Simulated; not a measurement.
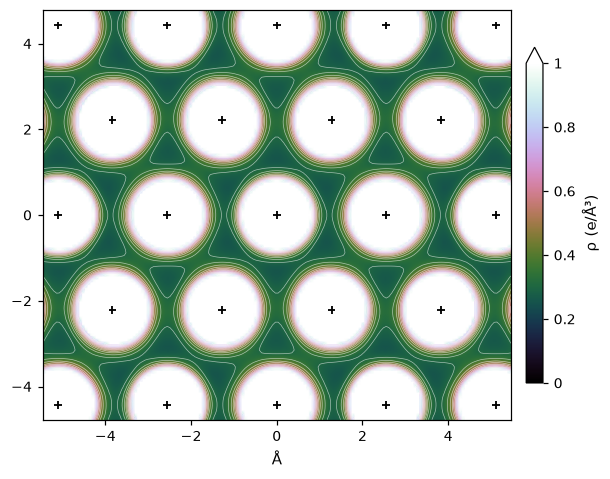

The valence pseudo-density on a plane through atoms (crosses mark nuclei in the plane).

Level of theory: DFT PBE, scalar-relativistic, plane waves, PAW.

Candidates:
A. HfO2, a = 5.10 Å, b = 5.10 Å, c = 5.10 Å, α = 90.00°, β = 90.00°, γ = 90.00°. Space group Fm-3m.
B. TiCo3, a = 3.61 Å, b = 3.61 Å, c = 3.61 Å, α = 90.00°, β = 90.00°, γ = 90.00°. Space group Pm-3m; spin-polarised.

Which system is this?

Candidate B: TiCo3 on the (111) plane of the conventional cell, which holds Ti and Co. Ti–Co (2.56 Å): ρ is about 0.3 e/Å³ halfway. Co–Co (2.56 Å): ρ at the midpoint is about 0.32 e/Å³.

Of two timed runs behind this, the shorter took 1.2 s of wall time and the longer 38 s, on 1 to 4 threads of AMD EPYC 9R45 (Zen 5) or Arm Neoverse V1. Shared hosts; development build.
